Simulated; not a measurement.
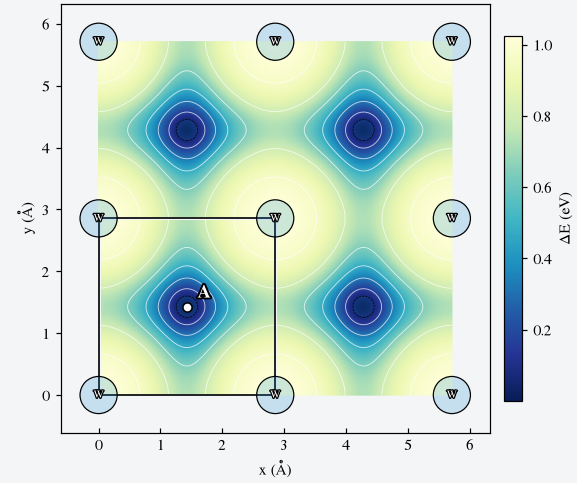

Ga on a W(100) slab cut from the Fm-3m phase, its upper half relaxed before the scan (12 atoms of substrate and one adsorbate in a 2 × 2 cell). Ga is moved over the surface cell; relaxed at each place: the height of the adsorbate's atoms; substrate rigid; the origin of the map has the adsorbate above W9. Places are given modulo a cell vector. The map is drawn in real space over the plane of the surface. Grid: 6 × 6 points; 10 points were computed and 26 follow by symmetry. Places are given in fractions of the 1 × 1 surface cell. Energies are in eV, from the lowest grid point. Level of theory: DFT PBE, scalar-relativistic, plane waves, PAW. Settings: cutoff 420 eV, k-mesh 5×5×1, gaussian smearing 0.1 eV, no spin polarisation.

The picture shows a smooth colour map with a few white contour lines, labelled circles for the atoms of the top layer and small ones for the second layer, the outline of one cell of the 2 × 2 shown, the point A. Between grid points the surface is interpolated.

Q: Find the lowest pass out of the well at A.

A: The easiest path leads from the well at a fourfold hollow over a second-layer W atom, (3/6, 3/6) of the cell vectors to its copy one period on. Its highest point lies about 0.73 eV above the bottom of the first well on the interpolated surface, at a bridge site between two W atoms, (0/6, 3/6) of the cell vectors. This is the barrier on the constrained surface; relaxing the other coordinates would change it.

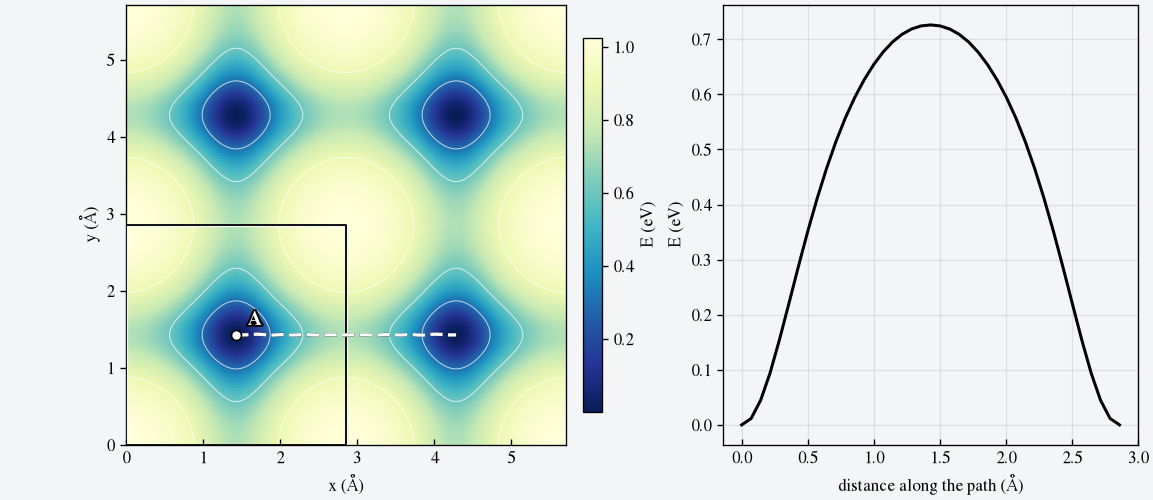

The picture shows a smooth colour map with a few white contour lines, a line along the lowest path, the outline of one cell of the 2 × 2 shown, the energy along the path at the right. Between grid points the surface is interpolated.

PAW datasets: the set soft_1.

The run behind this (13 atoms in its input) took 15 min of wall time on 4 threads of Arm Neoverse N1. Launch command: `dft run input.yaml --threads 4 --pin off --max-ram 12288MiB --backend cpu --events-out ev --progress --plain --runs-dir out`. The host was shared, so the time is rough. The program was a development build.
